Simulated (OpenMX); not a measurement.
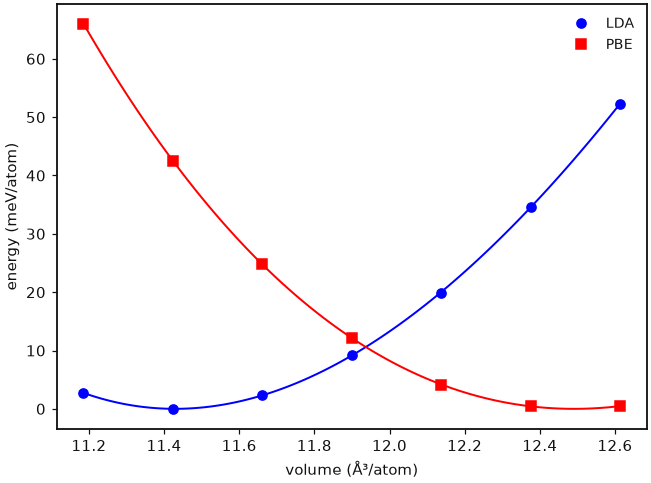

The plot gives the computed energy against volume, with one curve for each functional, for ZnO (space group P6_3mc).

Method: DFT in numerical atomic orbitals with pseudopotentials, no spin polarisation; energies at scaled volumes of the given cell, shape and fractions fixed, counted from the fit's minimum, third-order Birch-Murnaghan fit (OpenMX 3.8.5). All runs: no spin polarisation.

- k mesh: 9×9×5
- occupations: Fermi–Dirac
- smearing width: 0.05 eV

Settings that differ: LDA: potentials OpenMX-2013-LDA-set; PBE: potentials OpenMX-2013-PBE-set.

Tabulate the plotted points.

LDA:
| volume (Å³/atom) | energy (meV/atom) |
| --- | --- |
| 11.19 | 2.74 |
| 11.42 | −0.09 |
| 11.66 | 2.44 |
| 11.90 | 9.15 |
| 12.14 | 19.92 |
| 12.38 | 34.64 |
| 12.61 | 52.28 |

PBE:
| volume (Å³/atom) | energy (meV/atom) |
| --- | --- |
| 11.19 | 66.03 |
| 11.42 | 42.42 |
| 11.66 | 24.88 |
| 11.90 | 12.14 |
| 12.14 | 4.07 |
| 12.38 | 0.52 |
| 12.61 | 0.45 |

Limits of the calculation: the atomic fractions, and in a volume scan the shape, are frozen while scaling, which makes layered, chain and framework solids too stiff.

Wall-clock times with 4 atoms in the input, where recorded: LDA single point (7 runs), 1.9 to 2.6 min each on one thread of AMD EPYC 7R43 (Zen 3); PBE single point (7 runs), 2 to 2.3 min each on one thread of Arm Neoverse V1. Launch command: `openmx ZnO.dat -nt 1 > ZnO.std`. Each time covers all that its run computed. The hosts were shared with other jobs.
